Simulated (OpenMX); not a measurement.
## Energy of GaP along an even scaling of the cell

System: GaP (P6₃mc, 4 atoms in the cell).
Method: Kohn-Sham DFT of a periodic cell, LDA, OpenMX 2013 LDA set, no spin polarisation (OpenMX 3.8.5).

The 7 runs differ only in the geometry, by an even scaling of the cell at fixed fractional positions. The structure derives from a Materials Project entry.

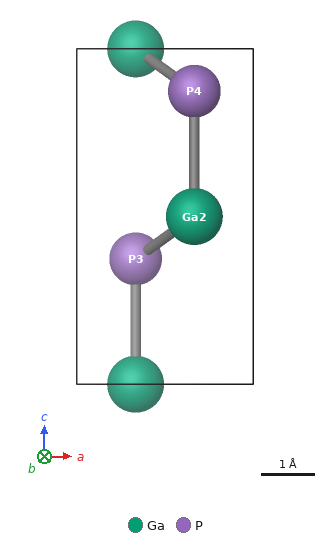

Figure 1. The structure of run 4 (ball-and-stick view of the cell of the calculation, along the b axis; atoms are numbered from 1 in the order of the input). An atom can appear more than once, as a periodic image.

**Input of run 4**
```
System.CurrrentDirectory             ./
System.Name                          GaP
DATA.PATH                            ./DFT_DATA13
level.of.stdout                      1
level.of.fileout                     0
Species.Number                       2
<Definition.of.Atomic.Species
  Ga  Ga7.0-s3p2d2           Ga_CA13
  P   P7.0-s2p2d1f1          P_CA13
Definition.of.Atomic.Species>

Atoms.Number                         4
Atoms.SpeciesAndCoordinates.Unit     FRAC
<Atoms.SpeciesAndCoordinates
    1  Ga    0.3333333333    0.6666666667    0.0000544900   6.500  6.500
    2  Ga    0.6666666667    0.3333333333    0.5000544900   6.500  6.500
    3  P     0.3333333333    0.6666666667    0.3739455100   2.500  2.500
    4  P     0.6666666667    0.3333333333    0.8739455100   2.500  2.500
Atoms.SpeciesAndCoordinates>

Atoms.UnitVectors.Unit               Ang
<Atoms.UnitVectors
     3.8417188846    0.0000000000    0.0000000000
    -1.9208594423    3.3270261483    0.0000000000
     0.0000000000    0.0000000000    6.3329327300
Atoms.UnitVectors>

scf.XcType                           LDA
scf.SpinPolarization                 off
scf.ElectronicTemperature            580.226
scf.energycutoff                     500.0
scf.maxIter                          100
scf.EigenvalueSolver                 band
scf.Kgrid                            9 9 5
scf.Mixing.Type                      rmm-diisk
scf.Init.Mixing.Weight               0.05
scf.Min.Mixing.Weight                0.001
scf.Max.Mixing.Weight                0.3
scf.Mixing.History                   25
scf.Mixing.StartPulay                8
scf.criterion                        1.0e-8
scf.stress.tensor                    on
MD.Type                              nomd
Band.dispersion                      on
Band.Nkpath                          9
<Band.kpath
    9   0.000000  0.000000  0.000000    0.500000  0.000000  0.000000  G M
    5   0.500000  0.000000  0.000000    0.333333  0.333333  0.000000  M K
   10   0.333333  0.333333  0.000000    0.000000  0.000000  0.000000  K G
    4   0.000000  0.000000  0.000000    0.000000  0.000000  0.500000  G A
    9   0.000000  0.000000  0.500000    0.500000  0.000000  0.500000  A L
    5   0.500000  0.000000  0.500000    0.333333  0.333333  0.500000  L H
   10   0.333333  0.333333  0.500000    0.000000  0.000000  0.500000  H A
    4   0.500000  0.000000  0.500000    0.500000  0.000000  0.000000  L M
    4   0.333333  0.333333  0.000000    0.333333  0.333333  0.500000  K H
Band.kpath>
```

Command:
```bash
openmx GaP.dat -nt 1 > GaP.std
```

Lattice vectors (Å) and fractional positions of run 4:
```
   3.841719    0.000000    0.000000
  -1.920859    3.327026    0.000000
   0.000000    0.000000    6.332933
Ga  0.333333  0.666667  0.000054
Ga  0.666667  0.333333  0.500054
P   0.333333  0.666667  0.373946
P   0.666667  0.333333  0.873946
```

Run 6 has the same physical settings and fractional positions; its lattice vectors (Å) are:
```
   3.892274    0.000000    0.000000
  -1.946137    3.370808    0.000000
   0.000000    0.000000    6.416270
```

**Results, with one run withheld**

```tsv
run	volume per atom (Å³)	free energy per atom, from the lowest run given (meV)	gap on the mesh (eV)
1	19.022	11.16	1.41
2	19.427	3.11	1.35
3	19.831	0.00	1.30
4	20.236	1.40	1.24
5	20.641	6.98	1.19
6	21.046	?	?
7	21.450	28.48	1.08
```

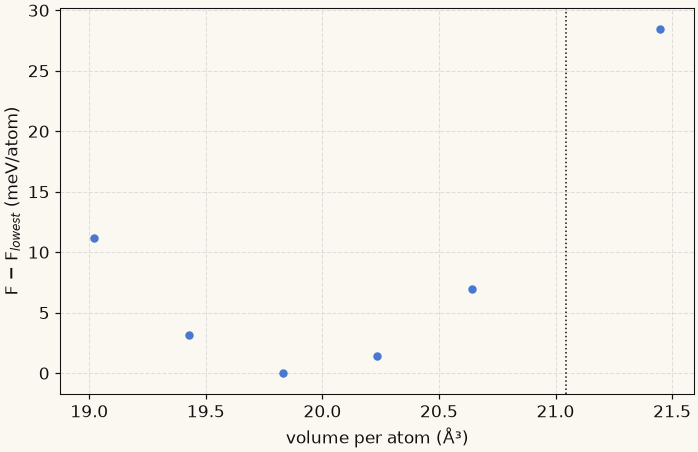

Figure 2. Free energy per atom of the runs given; the dotted line marks run 6.

Estimate the energy of run 6 from the others.

A cubic polynomial in V^(−2/3) (the Birch–Murnaghan form), fitted to the 6 runs given, misses them by at most 0.04 meV per atom. With x = V^(−2/3) − 0.13538 Å⁻², it reads F = 0.3662 − 1041.9 x + 6.478e+05 x² + 5.7693e+05 x³ (meV per atom). At run 6 it gives 16.09 meV per atom, and the run itself gives 16.09. The fit has its minimum at 19.898 Å³ per atom, where V d²F/dV² gives 86.2 GPa. Cell shape and fractional positions are held, so this is the stiffness under even scaling; the relaxed bulk modulus wasn't computed. The gap on the mesh goes, without turning, from 1.41 eV in run 1 to 1.08 eV in run 7; run 6 has 1.13 eV. These are gaps of this functional on this mesh, which can miss the band edges; they aren't the measured gap.

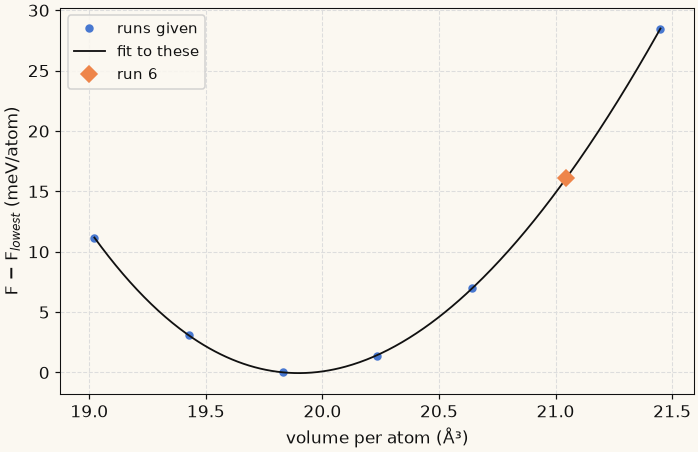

Figure 3. The fit and the withheld run.

**Some lines of the output (run 6)**
```
[...]
  Cell_Volume =    568.089180600956 (Bohr^3)
        Total energy (Hartree) at MD = 1
   kloop=0
   kloop=1
   kloop=202
```

Notes: Points of doubt noted for this run: few d functions beyond semicore. With a small basis of atomic orbitals these values can differ much from converged plane-wave results.

Wall times with 4 atoms in the input: LDA single point (6 runs), 3.3 to 3.9 min each; LDA band structure, 4.4 min. They ran on one thread of Intel Xeon 6975P-C (Granite Rapids). The times give a sense of scale, and aren't a controlled comparison. The hosts were shared with other jobs, which can slow a run.
